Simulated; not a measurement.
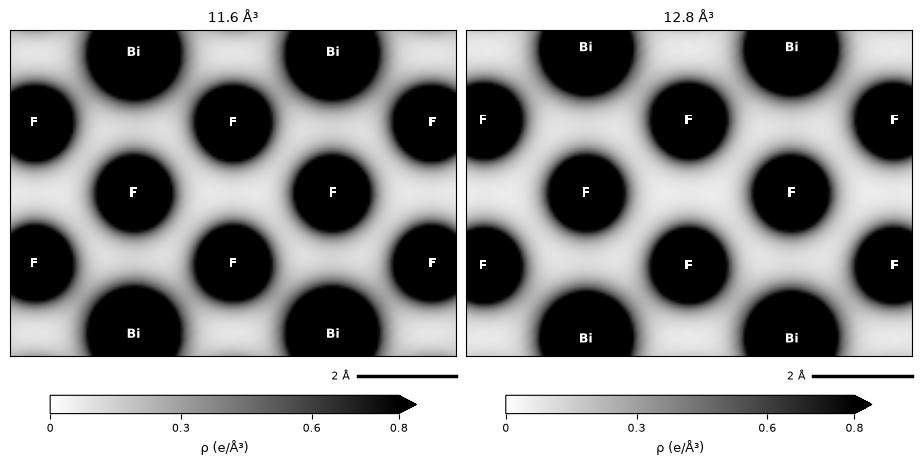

BiF₃. The valence pseudo-density of cells scaled evenly to different volumes (given per atom above each panel), on the (11̄0) plane of each (indices in the axes of the cell below), at one length scale and on one colour scale.

These are results of DFT, LDA, PAW with the program's default frozen-core files, scalar-relativistic, not measurements.

In a PAW calculation such maps are meaningful between the atoms, not at the nuclei.

The largest cell:

```yaml
crystal:
  lattice:
    - [0.00000, 2.94938, 2.94938]
    - [2.94938, 0.00000, 2.94938]
    - [2.94938, 2.94938, 0.00000]
  atoms:
    - { symbol: Bi, position: [0.00000, 0.00000, 0.00000] }
    - { symbol: F, position: [0.50000, 0.50000, 0.50000] }
    - { symbol: F, position: [0.25000, 0.25000, 0.25000] }
    - { symbol: F, position: [0.75000, 0.75000, 0.75000] }
```

| volume (Å³/atom) | Bi–F contact in the plane (Å) | ρ at its midpoint (e/Å³) | pressure (GPa) | gap on the mesh (eV) | 
| --- | --- | --- | --- | --- |
| 11.62 | 2.471 | 0.315 | −6.4 | 4.10 | 
| 11.98 | 2.497 | ? | ? | ? | 
| 12.83 | 2.554 | 0.264 | −16.6 | 3.56 | 

### What values belong in the row with question marks?

Over the known rows ln ρ falls by 2.13 per Å of Bi–F distance (the line through the two), which gives 0.298 e/Å³ at 2.497 Å; the calculation gives 0.298 e/Å³. For the pressure, a straight line in volume between the neighbouring rows gives −9.4 GPa; the calculation gives −10.2, lower because pressure rises ever faster on compression. For the gap on the mesh, a straight line in volume between the neighbouring rows gives 3.94 eV; the calculation gives 3.93.

Run times: 3 timed runs behind this (inputs of 4 atoms) took 3.5 to 3.6 s of wall time each, on one thread of Arm Neoverse V2. Launch command: `dft run input.yaml --threads 1 --pin off --max-ram 4096MiB --backend cpu --events-out ev --progress --plain --runs-dir out`. The hosts were shared, and the program was a development build.
